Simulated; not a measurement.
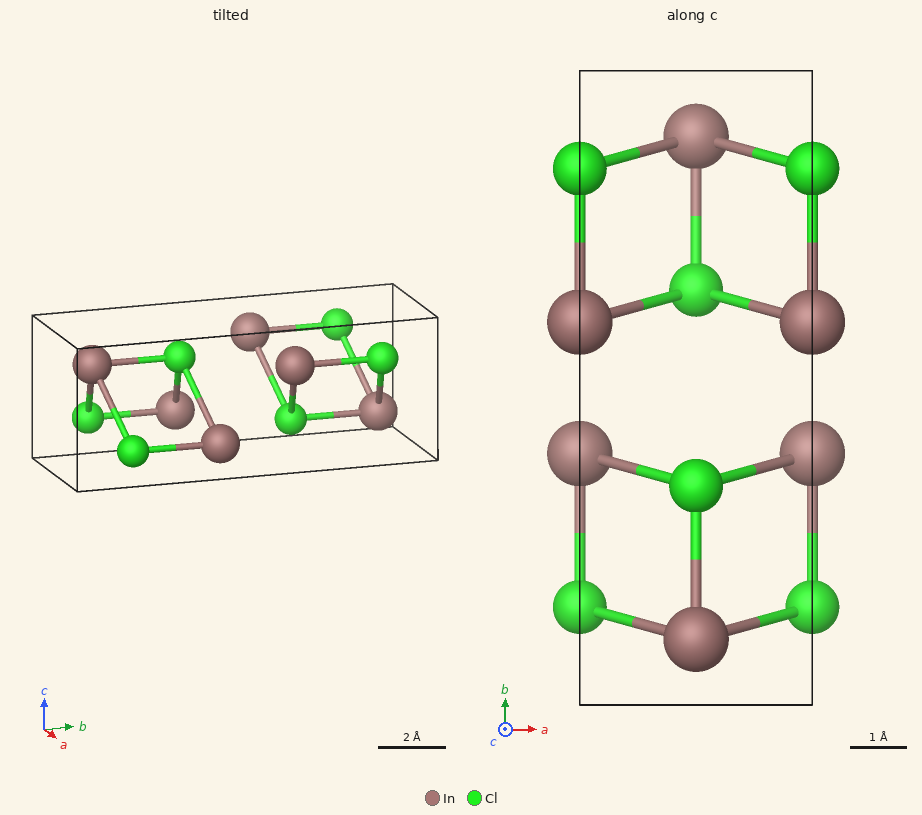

The crystal in a ball-and-stick representation, seen slightly off an axis and along the c axis. The frame is the conventional unit cell; atoms at its boundary are shown with their periodic copies.

InCl, space group Cmcm (No. 63), a = 4.190 Å, b = 11.428 Å, c = 4.432 Å, α = 90.00°, β = 90.00°, γ = 90.00°. The structure comes from a structure listed in the Materials Project. The cell was then strained or its atoms displaced on purpose. An electronic-structure calculation with the program was run on it.

This one geometry was computed with an electronic-structure code (DFT, plane waves, PAW) at three levels of theory: PBE, HSE06 and r2SCAN.

Question: How does the band gap change with the level of theory?

Answer: PBE: a gap of 0.70 eV, indirect; r2SCAN: a gap of 0.85 eV, indirect; HSE06: a gap of 1.05 eV, indirect.

Question: Collect the results in a table.

Answer:
| level | cutoff (eV) | k-mesh of the run's cell | gap (eV) | pressure (GPa) |
| --- | --- | --- | --- | --- |
| PBE | 420 | 6×6×6 | 0.70 | 3.7 |
| HSE06 | 420 | 4×4×4 | 1.05 | 3.3 |
| r2SCAN | 500 | 6×6×6 | 0.85 | 2.5 |

Gaps are taken on the k-mesh, the band path or extra points of each run.

Wall time of the runs with 4 atoms in the input: PBE single point, 2.6 s; r2SCAN single point, 5.5 s; HSE06 single point, 71 s. They ran on 4 threads of Arm Neoverse V2. This isn't a like-for-like benchmark. The hosts were shared, so the times are rough. The program was a development build.
